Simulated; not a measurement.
LiNbO₂ (space group P6_3/mmc, No. 194). Coordinates: the end point of a relaxation with the program, DFT PBE, scalar-relativistic, plane waves, PAW.

```yaml
crystal:
  lattice:
    - [2.92028, 0.00000, 0.00000]
    - [-1.46014, 2.52904, 0.00000]
    - [0.00000, 0.00000, 10.53140]
  atoms:
    - { symbol: Li, position: [0.00000, 0.00000, 0.00000] }
    - { symbol: Li, position: [0.00000, 0.00000, 0.50000] }
    - { symbol: Nb, position: [0.33333, 0.66667, 0.75000] }
    - { symbol: Nb, position: [0.66667, 0.33333, 0.25000] }
    - { symbol: O, position: [0.33333, 0.66667, 0.12380] }
    - { symbol: O, position: [0.33333, 0.66667, 0.37620] }
    - { symbol: O, position: [0.66667, 0.33333, 0.62380] }
    - { symbol: O, position: [0.66667, 0.33333, 0.87620] }
```

Describe the stacking along c, with columns A (0, 0), B (1/3, 2/3), C (2/3, 1/3) of the hexagonal mesh.

Li(A) – O(B) – Nb(C) – O(B) – Li(A) – O(C) – Nb(B) – O(C) (eight layers in 10.53 Å).

O layers alone: BBCC, a sequence in which some neighbouring layers lie directly above each other.

Nb: two trigonal-prismatic sites; Li: two octahedral sites, counted in one hexagonal cell.

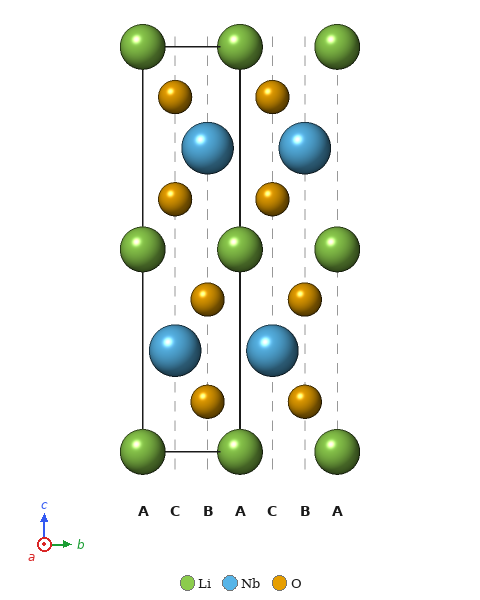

The picture looks along a close-packed row of the hexagonal mesh; c points upwards. The dashed lines mark the three columns A (0, 0), B (1/3, 2/3) and C (2/3, 1/3). The sequence starts with the first layer at or above the cell's origin.

Cost: the PBE cell relaxation behind this (8 atoms in its input) needed 1.8 min on one thread of Intel Xeon Platinum 8488C (Sapphire Rapids), with a peak memory of 0.57 GiB. The command was `dft run input.yaml --threads 1 --pin off --max-ram 2048MiB --backend cpu --events-out ev --progress --plain --runs-dir out`. The host was shared, and the program was a development build.
